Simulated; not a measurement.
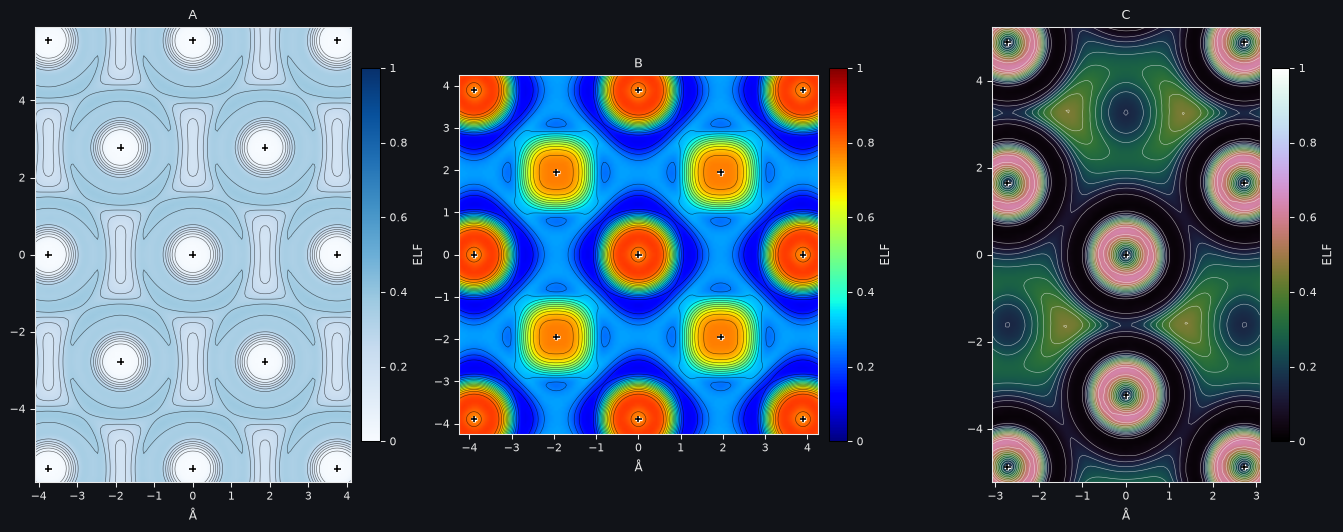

The ELF of 3 systems, each on a plane through atoms (crosses mark nuclei in the plane).

Theory: DFT PBEsol, scalar-relativistic, plane waves, PAW.

System 1: Sn, the (101̄) plane of the conventional cell. Space group Immm; a cell that goes back to a database of computed crystals (as listed there, or changed since), not necessarily the ambient phase; computed pressure about −4 GPa in this cell.

```xyz
2
Lattice="3.6453 0.0000 0.0000 0.0000 3.7488 0.0000 0.0000 0.0000 4.1965" Properties=species:S:1:pos:R:3 pbc="T T T"
Sn    0.0000    0.0000    0.0000
Sn    1.8227    1.8744    2.0982
```

System 2: Na$_{2}$Au, the (11̄0) plane of the conventional cell. Space group I4/mcm; changed on purpose from its base cell (volume × 0.88, shape and atoms relaxed); computed pressure about 4 GPa in this cell.

```yaml
crystal:
  lattice:
    - [6.90352, 0.00000, 0.00000]
    - [0.00000, 6.90352, 0.00000]
    - [0.00000, 0.00000, 5.44335]
  atoms:
    - { symbol: Na, position: [0.16560, 0.66560, 0.00000] }
    - { symbol: Na, position: [0.66560, 0.16560, 0.50000] }
    - { symbol: Na, position: [0.33440, 0.16560, 0.00000] }
    - { symbol: Na, position: [0.83440, 0.66560, 0.50000] }
    - { symbol: Na, position: [0.83440, 0.33440, 0.00000] }
    - { symbol: Na, position: [0.33440, 0.83440, 0.50000] }
    - { symbol: Na, position: [0.16560, 0.33440, 0.50000] }
    - { symbol: Na, position: [0.66560, 0.83440, 0.00000] }
    - { symbol: Au, position: [0.00000, 0.00000, 0.25000] }
    - { symbol: Au, position: [0.50000, 0.50000, 0.75000] }
    - { symbol: Au, position: [0.00000, 0.00000, 0.75000] }
    - { symbol: Au, position: [0.50000, 0.50000, 0.25000] }
```

System 3: HfRh$_{3}$, the (010) plane of the conventional cell. Space group Pm-3m; computed without spin polarisation.

```xyz
4
Lattice="3.8947 0.0000 0.0000 0.0000 3.8947 0.0000 0.0000 0.0000 3.8947" Properties=species:S:1:pos:R:3 pbc="T T T"
Hf    0.0000    0.0000    0.0000
Rh    0.0000    1.9473    1.9473
Rh    1.9473    0.0000    1.9473
Rh    1.9473    1.9473    0.0000
```

> Which map belongs to which system?

Panel A is system 1, Sn: the plane holds Sn. Sn–Sn (3.35 Å): the ELF is about 0.35 at the midpoint. Panel B is system 3, HfRh$_{3}$: the plane holds Hf and Rh. Hf–Rh (2.75 Å): the ELF is about 0.25 at the midpoint: no shared electron pair shows on this line. Panel C is system 2, Na$_{2}$Au: the plane holds Na. Na–Na (3.18 Å): the ELF is about 0.10 at the midpoint (no shared electron pair shows on this line).

Wall times: PBEsol single point (2 runs), 36 to 52 s each; PBEsol fixed-volume relaxation (6 atoms), 69 s. They ran on one thread of Arm Neoverse V1 or Arm Neoverse V2. Launch command: `dft run input.yaml --threads 1 --pin off --max-ram 2560MiB --backend cpu --events-out ev --progress --plain --runs-dir out`. The times give a sense of scale, and aren't a controlled comparison. The hosts were shared, and the program was a development build.
